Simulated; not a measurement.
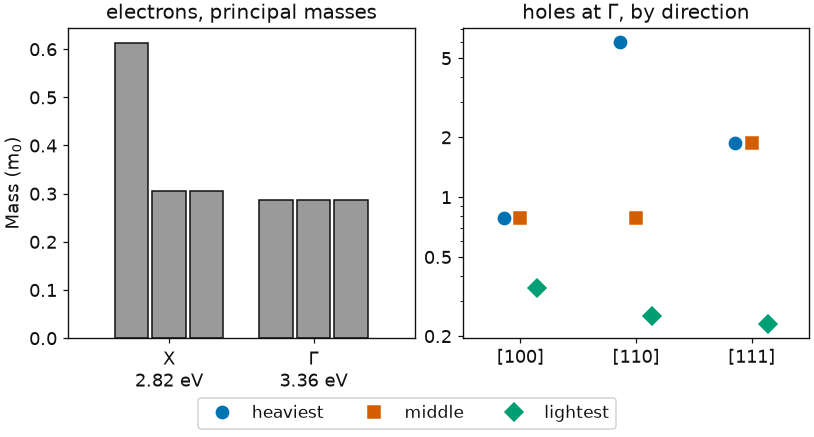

Effective masses at the band extrema of antifluorite-type Li₂Se, space group Fm-3m, 3 atoms in the primitive cell, in a cell relaxed beforehand (cubic a = 5.945 Å), in units of the free-electron mass, from finite differences of the levels. Left, the three principal masses of each conduction valley, with its energy above the valence top; right, the masses of the bands that meet at the valence top.

Level of theory: PBEsol, built-in PAW set, no spin polarisation, no spin-orbit coupling, 6×6×6 k mesh, 420 eV cutoff.

Question: What are the masses of the lowest valley?

Answer: It lies at X, 2.82 eV above the valence top, with one mass of 0.613 and two of 0.305. Its 3 equivalent valleys give a density-of-states mass N^(2/3) (m1 m2 m3)^(1/3) = 0.801, and averaged over them a conductivity mass 3/(1/m1 + 1/m2 + 1/m3) = 0.367.

Question: How do the hole masses depend on direction?

Answer: Along [100] 0.784, 0.784 and 0.348; along [110] 6.02, 0.784 and 0.251; along [111] 1.87, 1.87 and 0.23.

| valley | energy (eV) | valleys | m1 | m2 | m3 |
| --- | --- | --- | --- | --- | --- |
| X | 2.82 | 3 | 0.613 | 0.305 | 0.305 |
| Γ | 3.36 | 1 | 0.287 | 0.287 | 0.287 |

Spin-orbit coupling is left out, which matters for Se. The PAW data sets were made with another functional. LDA, GGA and most meta-GGA functionals understate gaps. Without spin-orbit coupling the bands that meet at the top aren't the heavy and light holes of experiment. An understated gap makes light masses too light.

Timing: the run behind this (3 atoms in its input) needed 1.3 s of wall time on 2 threads of Intel Xeon Platinum 8259CL (Skylake/Cascade Lake), with a peak memory of 0.33 GiB. The command was `dft run input.yaml --threads 2 --pin off --max-ram 6144MiB --backend cpu --events-out ev --progress --plain --runs-dir out`. The host was shared, so the time is rough. The program was a development build.
